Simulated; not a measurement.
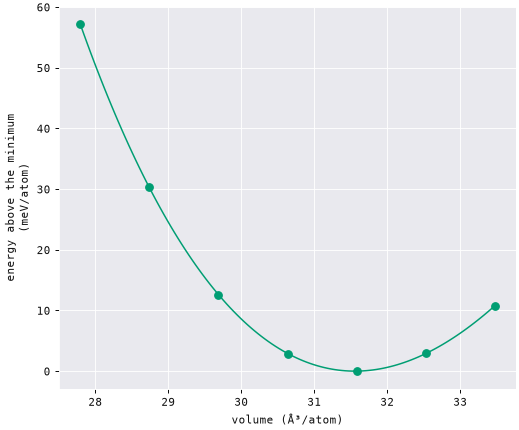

Plotted: energy above the minimum against volume.

Computed with an electronic-structure code: third-order Birch-Murnaghan fit to density functional energies at scaled volumes of the given relaxed cell, shape and atoms relaxed at each volume; energies count from the fitted minimum; plane waves with PAW datasets, Γ-centred k mesh. Level: PBEsol, no spin polarisation.

Q: For which of these solids was it computed?
A. CrB₄, Immm (No. 71)
B. NiBi, Cmcm (No. 63)
C. InGa₃N₄, P3m1 (No. 156)
D. BaGe, Cmcm (No. 63)

A: D, BaGe: energy above the minimum from 0.0 meV/atom to 57.2 meV/atom, V0 31.56 Å³/atom, B0 32.8 GPa. The others give: CrB₄, energy above the minimum from 0.0 meV/atom to 25.5 meV/atom, V0 7.276 Å³/atom, B0 283 GPa; InGa₃N₄, energy above the minimum from 0.0 meV/atom to 118.1 meV/atom, V0 12.36 Å³/atom, B0 169 GPa; NiBi, energy above the minimum from −0.1 meV/atom to 110.8 meV/atom, V0 18.25 Å³/atom, B0 103 GPa.

For CrB₄, limits of the calculation: no spin polarisation, a magnetic state may lie lower.

For InGa₃N₄, limits of the calculation: a crossing between the sampled k points may be missed.

For NiBi, limits of the calculation: no spin polarisation, a magnetic state may lie lower.

Wall-clock times with 4 to 8 atoms in the input, where recorded: PBEsol fixed-volume relaxation (24 runs), 60 s to 3.9 min each on 1 to 2 threads; PBEsol cell relaxation (4 runs), 57 s to 5.3 min each on 1 to 4 threads. They ran on various Arm Neoverse and Intel Xeon processors. Each time covers all that its run computed. The hosts were shared, and the program was a development build.
